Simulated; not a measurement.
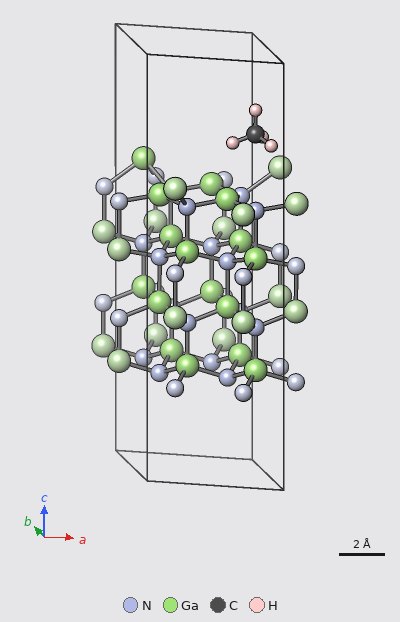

Fig. 1: The input geometry (ball-and-stick view of the cell of the calculation, with the vacuum cut short, seen slightly off an axis; neighbours outside the cell are drawn fainter). An atom can appear more than once, as a periodic image.

# Ga$_{16}$H$_{4}$CN$_{16}$: single-point calculation (part 1 of 2)

The run: single-point calculation of Ga$_{16}$H$_{4}$CN$_{16}$ (slab, 37 atoms in the cell). Method and program: DFT PBE+D3(BJ), scalar-relativistic, plane waves, PAW, no spin polarisation.

The structure derives from an entry of the Crystallography Open Database. It belongs to a series of runs on one base structure; here: the whole at its places in the relaxed adsorbed structure. Figures and captions count atoms from 1; the log counts them from 0 in places.

**What the program printed**
```
Engine: dft, x86_64-unknown-linux-gnu
Pseudopotentials: kind: paw
Pseudopotential: N, paw, valence charge 5, recommended cutoff 420 eV (normal), N.paw
Pseudopotential: Ga, paw, valence charge 13, recommended cutoff 420 eV (normal), Ga.paw
Pseudopotential: C, paw, valence charge 4, recommended cutoff 420 eV (normal), C.paw
Pseudopotential: H, paw, valence charge 1, recommended cutoff 420 eV (normal), H.paw
Functional definition: PBE
  parameter kappa = 0.804
  parameter beta = 0.06672455060314922
  exchange = pbe_x(kappa = kappa, mu = beta*pi^2/3)
  correlation = pbe_c(beta = beta)
Crystal: 37 atoms, lattice volume = 999.256 Å³
Basis set: ecut = 420 eV, 19583 PW (Γ), exchange–correlation on 90×90×384 points (8 copies of the dense FFT grid, shifted against one another)
Bands: 185, of which v1, the nominal top of the filled ones, is band 148 counted from 1 (147 counted from 0)
Symmetry: 1 space group operations
Space group: P1 (ITA 1), of the structure as read, at distance tolerance 1.0e-4 Å
k-points: 5 of 9 (time reversal used)
Non-local potential: N, projectors of the file, l = 0: 2, l = 1: 2, l = 2: 1
Non-local potential: Ga, projectors of the file, l = 0: 2, l = 1: 2, l = 2: 3, l = 3: 1
Non-local potential: C, projectors of the file, l = 0: 2, l = 1: 2, l = 2: 1
Non-local potential: H, projectors of the file, l = 0: 2, l = 1: 1
PAW form: soft (Blöchl's): semilocal exchange-correlation on the pseudo side does not see the compensation charge
PAW one-centre angular grid: N, 110 points (default); XC on 64 Gauss nodes
PAW one-centre angular grid: Ga, 590 points (default); XC on 64 Gauss nodes
PAW one-centre angular grid: C, 110 points (default); XC on 64 Gauss nodes
PAW one-centre angular grid: H, 110 points (default); XC on 64 Gauss nodes
Initial density: superposition of atomic densities (neutral atoms: chi_scale 0, normalization atom), corrected by the library's trained network
Initial wavefunctions: pseudopotential atomic-orbital guess
Functional: x = pbe(κ = 0.804, μ = 0.2195149727645171), c = pbe(β = 0.06672455060314922)
SCF iter   1: F=—  HF=-66996.441275 eV  |F-HF|=—  |Δ(HF+E_count)|=         —  Δρ=8.07e-3  dr2=7.67e-1  ethr=1.77e-3  p=0.698 e·Å  D=1.26e-1 V/Å  ΔV_dip=-3.57 eV  dr2_dipole=1.30e-1  V_vac-E_F(+/−)=3.88/7.45 eV  ⟨swp⟩=6.8  Hψ=3728  notcnv=0  defer=134
efield: sawtooth ramp at fractional position 0.9859 (placed from the atoms, in the widest stretch of the axis that holds none; the zero of the levels goes with the place), width 0.0400; the density the first Hamiltonian is built on has a dipole p = 0.698 e·Å; the dipole correction subtracts the counter field D = 1.26e-1 V/Å, which shifts the + side's vacuum level by -3.57 eV against the − side's; the planar-averaged density in the ramp window peaks in size at 1.9e-5 e/Å³
preconditioner: auto → LDOS  [metal: Δε(μ)=0.047 eV  Ē_g=15.524 eV  σ=0.050 eV  W_gap=0.43  n_scr=176 (ndim 8)  ℏωp=20.2 eV  f_vac=0.556  D(μ)=21.39/eV (n_scr^D=112)  β→1.0]
SCF iter   2: F=—  HF=-66996.666549 eV  |F-HF|=—  |Δ(HF+E_count)|=   2.25e-1  Δρ=1.28e-2  dr2=1.82e0  ethr=2.59e-4  p=0.855 e·Å  D=1.55e-1 V/Å  ΔV_dip=-4.37 eV  dr2_dipole=8.71e-2  V_vac-E_F(+/−)=3.34/7.71 eV  ⟨swp⟩=3.2  Hψ=1594  notcnv=0  defer=152
SCF iter   3: F=—  HF=-66996.379410 eV  |F-HF|=—  |Δ(HF+E_count)|=   2.87e-1  Δρ=6.37e-3  dr2=3.30e-1  ethr=2.59e-4  p=0.818 e·Å  D=1.48e-1 V/Å  ΔV_dip=-4.18 eV  dr2_dipole=8.63e-3  V_vac-E_F(+/−)=3.47/7.65 eV  ⟨swp⟩=2.2  Hψ=1253  notcnv=0  defer=152
SCF iter   4: F=—  HF=-66996.345189 eV  |F-HF|=—  |Δ(HF+E_count)|=   3.42e-2  Δρ=3.98e-3  dr2=1.24e-1  ethr=1.11e-4  p=0.843 e·Å  D=1.53e-1 V/Å  ΔV_dip=-4.31 eV  dr2_dipole=5.33e-3  V_vac-E_F(+/−)=3.30/7.61 eV  ⟨swp⟩=2.2  Hψ=1203  notcnv=0  defer=152
SCF iter   5: F=—  HF=-66996.334412 eV  |F-HF|=—  |Δ(HF+E_count)|=   1.08e-2  Δρ=1.15e-3  dr2=5.25e-2  ethr=4.18e-5  p=0.830 e·Å  D=1.50e-1 V/Å  ΔV_dip=-4.24 eV  dr2_dipole=1.52e-2  V_vac-E_F(+/−)=3.41/7.65 eV  ⟨swp⟩=2.0  Hψ=1339  notcnv=0  defer=152
SCF iter   6: F=—  HF=-66996.333915 eV  |F-HF|=—  |Δ(HF+E_count)|=   4.97e-4  Δρ=1.68e-3  dr2=5.48e-2  ethr=1.77e-5  p=0.845 e·Å  D=1.53e-1 V/Å  ΔV_dip=-4.32 eV  dr2_dipole=1.03e-2  V_vac-E_F(+/−)=3.36/7.68 eV  ⟨swp⟩=2.0  Hψ=1000  notcnv=0  defer=152
SCF iter   7: F=—  HF=-66996.332577 eV  |F-HF|=—  |Δ(HF+E_count)|=   1.34e-3  Δρ=1.47e-3  dr2=4.46e-2  ethr=1.77e-5  p=0.842 e·Å  D=1.52e-1 V/Å  ΔV_dip=-4.30 eV  dr2_dipole=1.39e-2  V_vac-E_F(+/−)=3.40/7.71 eV  ⟨swp⟩=2.0  Hψ=912  notcnv=0  defer=152
SCF iter   8: F=—  HF=-66996.330603 eV  |F-HF|=—  |Δ(HF+E_count)|=   1.97e-3  Δρ=1.49e-3  dr2=3.02e-2  ethr=1.51e-5  p=0.861 e·Å  D=1.56e-1 V/Å  ΔV_dip=-4.40 eV  dr2_dipole=6.15e-3  V_vac-E_F(+/−)=3.34/7.74 eV  ⟨swp⟩=2.0  Hψ=805  notcnv=0  defer=152
SCF iter   9: F=—  HF=-66996.328248 eV  |F-HF|=—  |Δ(HF+E_count)|=   2.35e-3  Δρ=6.13e-4  dr2=7.20e-3  ethr=1.02e-5  p=0.871 e·Å  D=1.58e-1 V/Å  ΔV_dip=-4.45 eV  dr2_dipole=1.75e-3  V_vac-E_F(+/−)=3.30/7.76 eV  ⟨swp⟩=2.0  Hψ=861  notcnv=0  defer=152
SCF iter  10: F=—  HF=-66996.327654 eV  |F-HF|=—  |Δ(HF+E_count)|=   5.94e-4  Δρ=2.68e-4  dr2=9.07e-4  ethr=2.43e-6  p=0.881 e·Å  D=1.60e-1 V/Å  ΔV_dip=-4.50 eV  dr2_dipole=1.85e-6  V_vac-E_F(+/−)=3.25/7.75 eV  ⟨swp⟩=2.0  Hψ=1373  notcnv=0  defer=152
SCF iter  11: F=—  HF=-66996.327620 eV  |F-HF|=—  |Δ(HF+E_count)|=   3.42e-5  Δρ=1.90e-4  dr2=4.25e-4  ethr=3.06e-7  p=0.878 e·Å  D=1.59e-1 V/Å  ΔV_dip=-4.49 eV  dr2_dipole=3.67e-6  V_vac-E_F(+/−)=3.25/7.74 eV  ⟨swp⟩=2.2  Hψ=1170  notcnv=0  defer=152
SCF iter  12: F=—  HF=-66996.327594 eV  |F-HF|=—  |Δ(HF+E_count)|=   2.52e-5  Δρ=1.41e-4  dr2=2.16e-4  ethr=1.44e-7  p=0.875 e·Å  D=1.58e-1 V/Å  ΔV_dip=-4.47 eV  dr2_dipole=8.75e-7  V_vac-E_F(+/−)=3.25/7.72 eV  ⟨swp⟩=2.0  Hψ=1036  notcnv=0  defer=152
SCF iter  13: F=—  HF=-66996.327602 eV  |F-HF|=—  |Δ(HF+E_count)|=   7.94e-6  Δρ=8.27e-5  dr2=8.28e-5  ethr=7.31e-8  p=0.874 e·Å  D=1.58e-1 V/Å  ΔV_dip=-4.47 eV  dr2_dipole=3.42e-6  V_vac-E_F(+/−)=3.25/7.72 eV  ⟨swp⟩=2.0  Hψ=1126  notcnv=0  defer=152
SCF iter  14: F=—  HF=-66996.327748 eV  |F-HF|=—  |Δ(HF+E_count)|=   1.46e-4  Δρ=5.14e-5  dr2=3.70e-5  ethr=2.80e-8  p=0.873 e·Å  D=1.58e-1 V/Å  ΔV_dip=-4.46 eV  dr2_dipole=7.52e-8  V_vac-E_F(+/−)=3.25/7.71 eV  ⟨swp⟩=2.0  Hψ=1114  notcnv=0  defer=152
SCF iter  15: F=—  HF=-66996.327755 eV  |F-HF|=—  |Δ(HF+E_count)|=   6.81e-6  Δρ=3.13e-5  dr2=1.84e-5  ethr=1.25e-8  p=0.873 e·Å  D=1.58e-1 V/Å  ΔV_dip=-4.46 eV  dr2_dipole=4.98e-7  V_vac-E_F(+/−)=3.25/7.71 eV  ⟨swp⟩=2.0  Hψ=1025  notcnv=0  defer=152
SCF iter  16: F=—  HF=-66996.327756 eV  |F-HF|=—  |Δ(HF+E_count)|=   9.22e-7  Δρ=2.54e-5  dr2=1.15e-5  ethr=6.22e-9  p=0.872 e·Å  D=1.58e-1 V/Å  ΔV_dip=-4.46 eV  dr2_dipole=3.57e-7  V_vac-E_F(+/−)=3.25/7.71 eV  ⟨swp⟩=2.0  Hψ=1507  notcnv=0  defer=152
SCF iter  17: F=—  HF=-66996.327754 eV  |F-HF|=—  |Δ(HF+E_count)|=   1.66e-6  Δρ=1.68e-5  dr2=4.55e-6  ethr=3.89e-9  p=0.873 e·Å  D=1.58e-1 V/Å  ΔV_dip=-4.46 eV  dr2_dipole=3.82e-7  V_vac-E_F(+/−)=3.25/7.71 eV  ⟨swp⟩=2.8  Hψ=1510  notcnv=0  defer=152
SCF iter  18: F=—  HF=-66996.327755 eV  |F-HF|=—  |Δ(HF+E_count)|=   1.13e-6  Δρ=6.21e-6  dr2=6.03e-7  ethr=1.54e-9  p=0.873 e·Å  D=1.58e-1 V/Å  ΔV_dip=-4.46 eV  dr2_dipole=7.67e-9  V_vac-E_F(+/−)=3.25/7.71 eV  ⟨swp⟩=2.8  Hψ=1035  notcnv=0  defer=152
SCF iter  19: F=—  HF=-66996.327756 eV  |F-HF|=—  |Δ(HF+E_count)|=   5.75e-7  Δρ=4.09e-6  dr2=2.82e-7  ethr=2.04e-10  p=0.873 e·Å  D=1.58e-1 V/Å  ΔV_dip=-4.46 eV  dr2_dipole=4.07e-9  V_vac-E_F(+/−)=3.25/7.71 eV  ⟨swp⟩=2.6  Hψ=1099  notcnv=0  defer=152
SCF iter  20: F=—  HF=-66996.327756 eV  |F-HF|=—  |Δ(HF+E_count)|=   4.50e-7  Δρ=2.87e-6  dr2=1.60e-7  ethr=9.53e-11  p=0.873 e·Å  D=1.58e-1 V/Å  ΔV_dip=-4.46 eV  dr2_dipole=4.87e-9  V_vac-E_F(+/−)=3.25/7.71 eV  ⟨swp⟩=2.0  Hψ=1308  notcnv=0  defer=152
SCF iter  21: F=-66996.327757 eV  HF=-66996.327757 eV  |F-HF|=1.67e-7  |Δ(HF+E_count)|=   1.84e-7  Δρ=2.06e-6  dr2=7.40e-8  ethr=3.38e-11  p=0.873 e·Å  D=1.58e-1 V/Å  ΔV_dip=-4.46 eV  dr2_dipole=1.66e-10  V_vac-E_F(+/−)=3.25/7.71 eV  ⟨swp⟩=19.8  Hψ=5456  notcnv=0
SCF 1 converged in 21 iterations: F = -66996.327757 eV  dr2 = 7.40e-8
  greatest PAW one-centre occupation: 0.996 electrons in one spin orbital (limit 2), on the Ga atom at site 12 (counted from 0), in its partial waves of l = 2
```

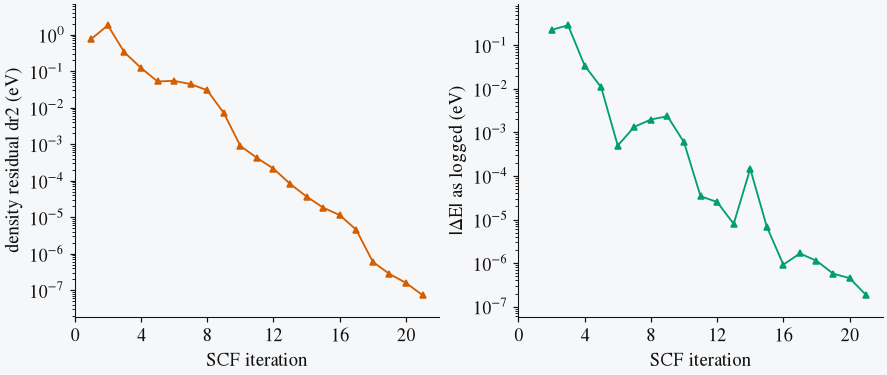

Fig. 2: Convergence of the self-consistent field: density residual dr2 and size of the energy change against the SCF iteration. The residual comes down, with one marked jump up, by a factor of about 2.5, at step 2.

```
SCF converged after 21 iterations
Free energy (F): -66996.327757 eV
Harris-Foulkes:  -66996.327757 eV  (|F-HF|=1.67e-7)
Internal energy: -66996.278275 eV  (E = F + TS)
E sigma→0 (E₀):  -66996.303016 eV
Entropy (-TS):   -0.049482 eV (-1.337 meV/atom)
Fermi energy:    1.052039 eV
Dipole field:    D = 0.158097 V/Å  (p = 0.873051 e·Å, saw-weighted, corrected)
Work function:   Φ+ = 3.2480 eV   Φ− = 7.7112 eV
Levels:          The Fermi level and band energies are counted from a zero that moves with the ramp; work functions are not
--- Per-component energies (eV) ---
  E_band       = -3001.809393
  E_kinetic    = 4070.860323
  E_local      = -434548.934204  (includes V_loc(G=0)·N_el)
  E_nonlocal   = 7614.441634
  E_hartree    = 214498.963746
  E_xc         = -2136.706839
  E_vxc        = -2239.390986  (∫ρ·V_xc dr)
  E_paw        = -34007.752944  (= ΣΔE_a)
  E_vpaw       = -6976.929980  (= ΣTr[D̂ρ^β])
  E_aug_tail   = -0.005393  (compensation charges beyond the density's cutoff)
  E_efield     = 0.069013  (sawtooth field / dipole correction)
  E_vefield    = 80.218560  (∫n·V_field dr)
  E_ewald      = 177519.398467
  E_disp       = -6.612079  (pairwise vdW)
  E_smearing   = -0.049482  (= −TS)
  E_closure    = 0.000000  (closes the sum)
  Σ components = -66996.327757   (vs F -66996.327757, Δ=0.00e0)
--- Forces (eV/Å), atoms counted from 1 ---
  atom   1  N     -0.00952331    -0.00544288     1.37074306
  atom   2  N      0.00003448    -0.00003078     1.37167933
  atom   3  N      0.00953736    -0.00549801     1.37071149
  atom   4  N     -0.00003503     0.01096538     1.37076059
  atom   5  Ga    -0.00006492     0.00148124    -2.37719670
  atom   6  Ga     0.00130410    -0.00075822    -2.37735914
  atom   7  Ga     0.00004595    -0.00003103    -2.45557716
  atom   8  Ga    -0.00131659    -0.00069697    -2.37725098
  atom   9  N     -0.00014762     0.03154435     2.01861848
  atom  10  N      0.02732749    -0.01580511     2.01887539
  atom  11  N      0.00007952    -0.00006062     2.17545783
  atom  12  N     -0.02740063    -0.01570278     2.01872003
  atom  13  Ga     0.14133052     0.08149056    -1.01475036
  atom  14  Ga    -0.00019455     0.00011554    -1.08074023
  atom  15  Ga    -0.14157789     0.08151618    -1.01577450
  atom  16  Ga    -0.00003585    -0.16325549    -1.01531117
  atom  17  N     -0.00006154     0.00013239    -0.00011342
  atom  18  N     -0.00010404    -0.00021503     0.00024954
  atom  19  N      0.00002346     0.00020884     0.00079094
  atom  20  N     -0.00002755    -0.00019477     0.00035319
  atom  21  Ga    -0.00127883     0.00095618    -0.00048856
  atom  22  Ga     0.00049080    -0.00124792    -0.00022742
  atom  23  Ga     0.00136944     0.00023564     0.00010354
  atom  24  Ga    -0.00064005     0.00022649    -0.00023029
  atom  25  N      0.00040490    -0.00011632    -0.00033029
  atom  26  N     -0.00023647     0.00038876     0.00001807
  atom  27  N     -0.00022920     0.00004672    -0.00164329
  atom  28  N      0.00029438    -0.00008742    -0.00044732
  atom  29  Ga     0.00060369    -0.00003451    -0.00054812
  atom  30  Ga    -0.00152083     0.00098807     0.00071979
  atom  31  Ga    -0.00023266     0.00031334    -0.00039046
  atom  32  Ga    -0.00003392    -0.00019538    -0.00018404
  atom  33  C      0.00338457    -0.00824460     0.00708516
  atom  34  H      0.00147420    -0.00231123    -0.00112505
  atom  35  H     -0.00793455     0.00524860     0.00481465
  atom  36  H     -0.00171058     0.00101920    -0.01249804
  atom  37  H      0.00660926     0.00305414     0.00235578
  max |Σ_I F_I| component: 1.30e-4 eV/Å
--- Band table (eV; the first three rows and the last of 5) ---
  k-point 0: bands = ["-17.2454", "-16.7253", "-16.5826", "-16.4608", "-16.4607", "-16.1660", "-16.1496", "-16.1492", "-15.3813", "-15.3813", "-15.3498", "-15.3371", "-15.3371", "-15.2902", "-15.2741", "-15.2629", "-15.2629", "-15.2063", "-15.2062", "-15.0608", "-14.9890", "-14.8970", "-14.8496", "-14.8495", "-14.7540", "-14.7540", "-14.7217", "-14.7217", "-14.7144", "-14.6224", "-14.6224", "-14.5847", "-14.5846", "-14.5463", "-14.5301", "-14.4753", "-14.4753", "-14.3932", "-14.3931", "-14.3814",
      "-14.0876", "-13.8232", "-13.8232", "-13.6897", "-13.6896", "-13.6522", "-13.5836", "-13.5836", "-13.5260", "-13.4976", "-13.4976", "-13.4969", "-13.4557", "-13.4557", "-13.4545", "-13.4545", "-13.4224", "-13.3782", "-13.3607", "-13.3607", "-13.3605", "-13.3116", "-13.2627", "-13.2627", "-13.0889", "-13.0889", "-13.0846", "-13.0538", "-13.0426", "-13.0425", "-12.9890", "-12.7372", "-12.7372", "-12.6899", "-12.4424", "-12.4236", "-12.4236", "-12.0845", "-12.0845", "-11.9770",
      "-11.9770", "-11.9717", "-11.9519", "-11.9519", "-11.9478", "-11.8449", "-11.8449", "-11.7958", "-11.7958", "-11.7919", "-11.3685", "-11.3443", "-11.3443", "-11.2260", "-10.0708", "-10.0707", "-10.0699", "-8.1271", "-8.1270", "-7.6696", "-7.4388", "-7.4388", "-7.1992", "-6.7129", "-6.1918", "-6.1917", "-6.1275", "-5.4735", "-5.4306", "-5.4288", "-4.8865", "-4.6003", "-4.5892", "-4.5892", "-4.1323", "-4.1320", "-4.1289", "-4.0190", "-3.7227", "-3.7226",
      "-3.0541", "-3.0304", "-3.0303", "-2.9236", "-2.9233", "-2.9200", "-2.8420", "-1.9891", "-1.9890", "-1.7990", "-1.7958", "-1.7958", "-1.7870", "-1.7748", "-1.7747", "-1.5473", "-1.5472", "-0.6449", "-0.3987", "-0.3987", "0.0953", "0.0953", "0.0966", "0.4102", "0.9119", "0.9119", "0.9133", "1.2858", "1.4206", "1.4206", "1.9072", "1.9084", "2.4494", "2.8521", "2.8839", "2.8857", "3.6065", "3.7496", "3.8438", "4.0666",
      "4.0673", "4.2237", "4.6514", "4.6517", "4.7424", "5.0621", "5.1497", "5.1514", "5.4539", "5.7330", "5.8183", "5.8240", "5.8248", "6.5167", "6.5505", "6.5539", "7.0541", "7.4575", "7.5190", "7.5240", "7.6539", "7.7621", "7.8497", "7.8550", "7.9032"]
```

Time and hardware: the PBE+D3(BJ) single point behind this (37 atoms in its input) needed 32 s on 4 threads of Intel Xeon Platinum 8488C (Sapphire Rapids), with a peak memory of 3.4 GiB. The command was `dft run input.yaml --threads 4 --pin off --max-ram 10240MiB --backend cpu --events-out ev --progress --plain --runs-dir out`. The host was shared with other jobs. The program was a development build.
